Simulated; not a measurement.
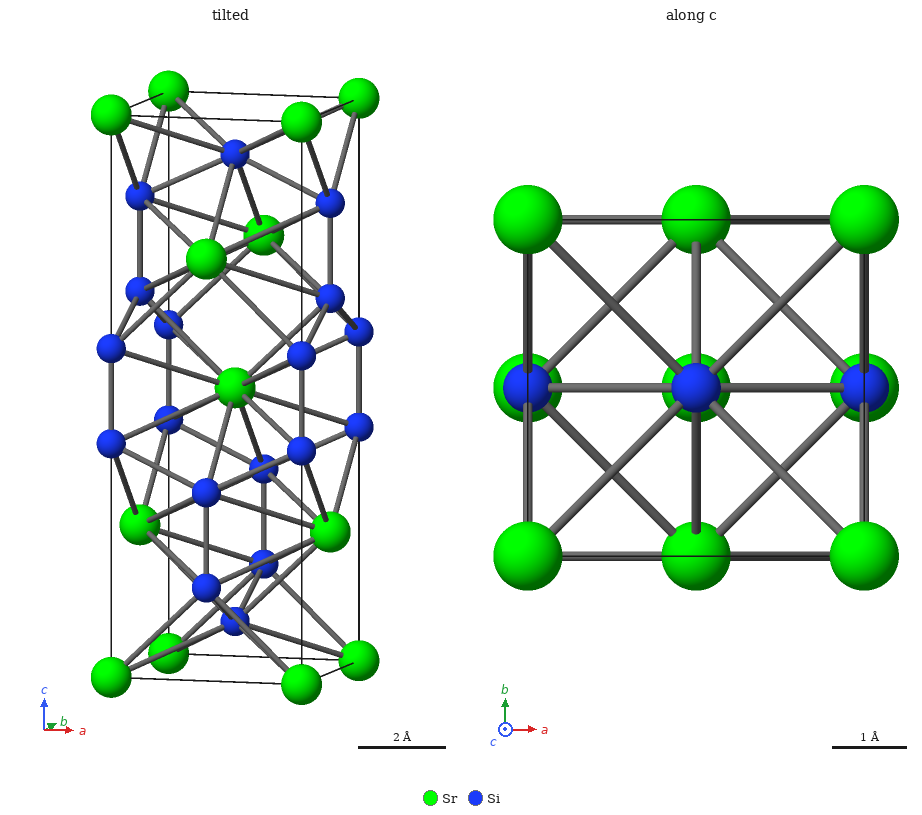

View slightly off an axis and along the c axis, drawn as a ball-and-stick model. The wireframe shows the conventional unit cell.

Edges and angles: a = 4.59 Å, b = 4.59 Å, c = 13.08 Å, α = 90.00°, β = 90.00°, γ = 90.00°.

Question: What is the formula unit?

Answer: SrSi2. The cell holds 4 Sr, 8 Si, counting shared atoms by their share.

Question: Lattice type?

Answer: Body-centred tetragonal.

Question: Identify the space group.

Answer: I4_1/amd (No. 141), with Sr on 4a and Si on 8e.

The initial geometry was a structure as deposited in the Crystallography Open Database. The cell was then strained or its atoms displaced on purpose. A calculation with the program used it as input.

At this level of theory the cell isn't at rest (force components up to 1.0 eV/Å), so its distances can differ from those at equilibrium, the more so the softer the solid.

Time and hardware: the PBE single point behind this (6 atoms in its input) took 91 s (wall time) on one thread of Arm Neoverse V1, with a peak memory of 1 GiB. The host was shared, so the time is rough. The program was a development build.
